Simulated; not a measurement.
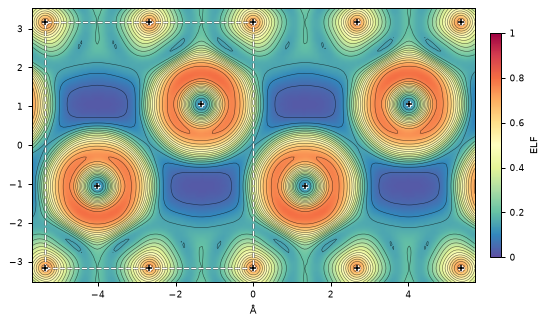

The ELF on a plane through atoms (crosses mark nuclei in the plane).

Level of theory: DFT, LDA, PAW with the program's default frozen-core files, scalar-relativistic.

Candidates:
A. NiSe, a = 3.66 Å, b = 3.66 Å, c = 5.36 Å, α = 90.00°, β = 90.00°, γ = 120.00°. Space group P6₃/mmc; computed pressure about −10 GPa in this cell; the program warned that a starting moment wasn't kept; spin-polarised, but the moments vanished.
B. MnHg, a = 3.29 Å, b = 3.29 Å, c = 3.31 Å, α = 90.00°, β = 90.00°, γ = 90.00°. Space group P4/mmm; computed pressure about −9 GPa in this cell; spin-polarised.

Q: Which candidate gave the map?

A: Candidate A: NiSe on the (110) plane of the conventional cell, which holds Ni and Se. Ni–Se (2.50 Å): the ELF is about 0.45 at the midpoint.

Timing: of two timed runs behind this (inputs of 2 to 4 atoms), the shorter took 13 s of wall time and the longer 23 s, on 2 threads of Arm Neoverse N1 or Intel Xeon Platinum 8375C (Ice Lake). The hosts were shared with other jobs. The program was a development build.
